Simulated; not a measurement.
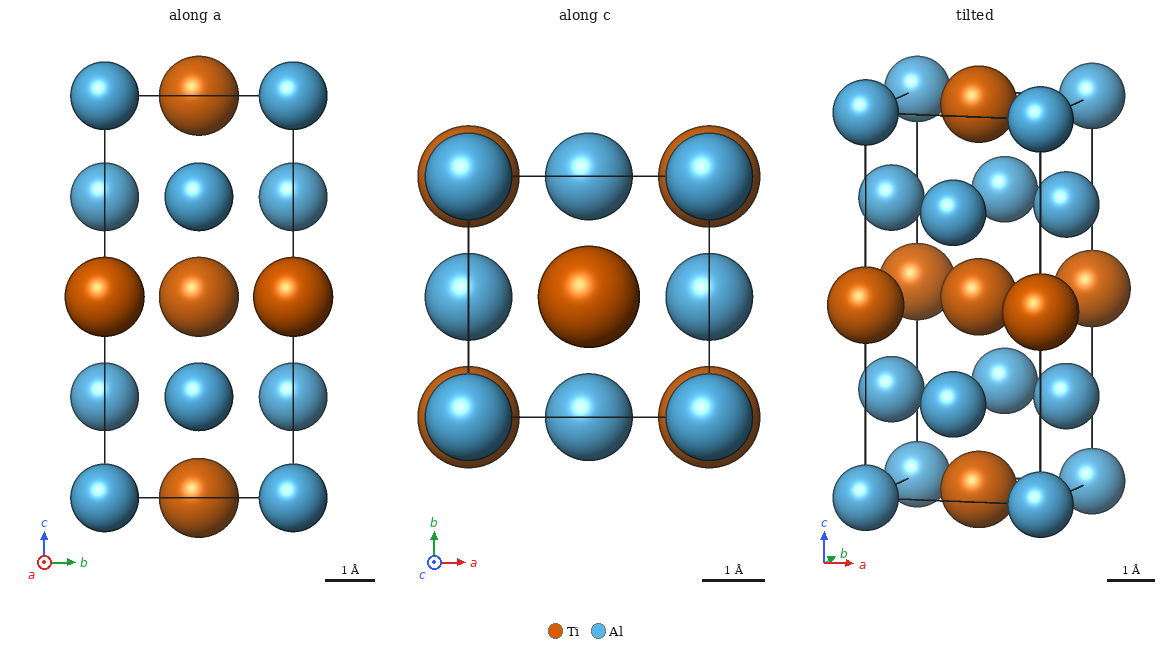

Spheres-only drawing of the structure, looking along the a axis, along the c axis and slightly off an axis. Thin lines show the conventional unit cell, with boundary atoms drawn in all their periodic places.

Formula: Ti3Al5. Symmetry: P4/mmm (No. 123), primitive tetragonal lattice. Cell content 3 Ti, 5 Al; Z = 1. Ti takes three kinds of site: 1b with eight Al and four Ti in a cuboctahedral arrangement (about 2.8 Å to Al, 2.8 Å to Ti); 1c with twelve Al in a cuboctahedral arrangement at about 2.8 to 2.9 Å; 1d with eight Al and four Ti in a cuboctahedral arrangement (about 2.8 Å to Al, 2.8 Å to Ti). Al takes two kinds of site: 4i with six Ti and six Al in a cuboctahedral arrangement (about 2.8 Å to Ti, 2.8 to 2.9 Å to Al); 1a with eight Al and four Ti in a cuboctahedral arrangement (about 2.9 Å to Al, 2.8 Å to Ti).

The structure was taken from a structure listed in the Materials Project. The picture shows the end point of a geometry optimisation with DFT r2SCAN, scalar-relativistic, plane waves, PAW.

Timing: the r2SCAN cell relaxation behind this (8 atoms in its input) needed 9.3 min of wall time on 2 threads of Arm Neoverse V1, with a peak memory of 1.2 GiB. Command: `dft run input.yaml --threads 2 --pin off --max-ram 5120MiB --backend cpu --events-out ev --progress --plain --runs-dir out`. The host was shared with other jobs. The program was a development build.
